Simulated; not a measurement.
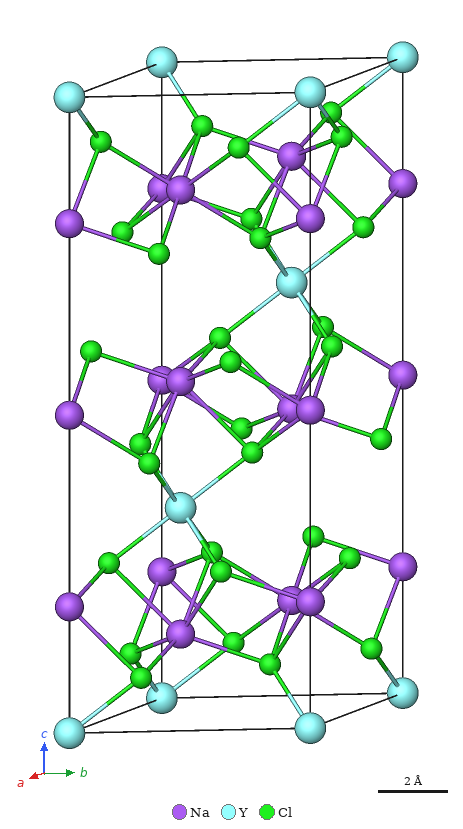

Ball-and-stick drawing of the structure, looking slightly off an axis. The conventional unit cell is outlined; an atom on or near a face, edge or corner is repeated at each equivalent position.

Na$_{3}$YCl$_{6}$, space group R-3 (No. 148), a = 7.123 Å, b = 7.123 Å, c = 18.864 Å, α = 90.00°, β = 90.00°, γ = 120.00°. The model was built from a structure listed in the Materials Project. Earlier steps of the study may have refined or changed the cell and positions. It went into a calculation with the program.

This one geometry was computed with an electronic-structure code (DFT, plane waves, PAW) at four levels of theory: LDA, PBE, PBE with spin-orbit coupling and r2SCAN.

Q: Which level gives the highest pressure at this volume, and what does that say about its equilibrium volume?

A: Highest: PBE (0.0 GPa) and PBE with spin-orbit coupling (0.0 GPa), which points to the largest equilibrium volume. Lowest, with the smallest volume: LDA (-2.8 GPa). Levels within 0.5 GPa of each other can't be told apart.

Q: How does the band gap change with the level of theory?

A: LDA: a gap of 5.03 eV, indirect; PBE with spin-orbit coupling: a gap of 5.28 eV, indirect; PBE: a gap of 5.30 eV, indirect; r2SCAN: a gap of 5.86 eV, indirect.

Q: Collect the results in a table.

A:
| level | cutoff (eV) | k-mesh of the run's cell | gap (eV) | pressure (GPa) |
| --- | --- | --- | --- | --- |
| LDA | 420 | 6×6×6 | 5.03 | -2.8 |
| PBE | 420 | 6×6×6 | 5.30 | 0.0 |
| PBE with spin-orbit coupling | 420 | 6×6×6 | 5.28 | 0.0 |
| r2SCAN | 500 | 6×6×6 | 5.86 | -0.8 |

Gaps are taken on the k-mesh, the band path or extra points of each run.

Wall times with 10 atoms in the input: PBE single point, 1.9 min; LDA single point, 2 min; r2SCAN single point, 3.3 min; PBE single point with spin-orbit coupling, 6.7 min. They ran on 2 threads of Arm Neoverse V2. Launch command: `dft run input.yaml --threads 2 --pin off --max-ram 5120MiB --backend cpu --events-out ev --progress --plain --runs-dir out`. Each time covers all that its run computed. The hosts were shared, so the times are rough. The program was a development build.
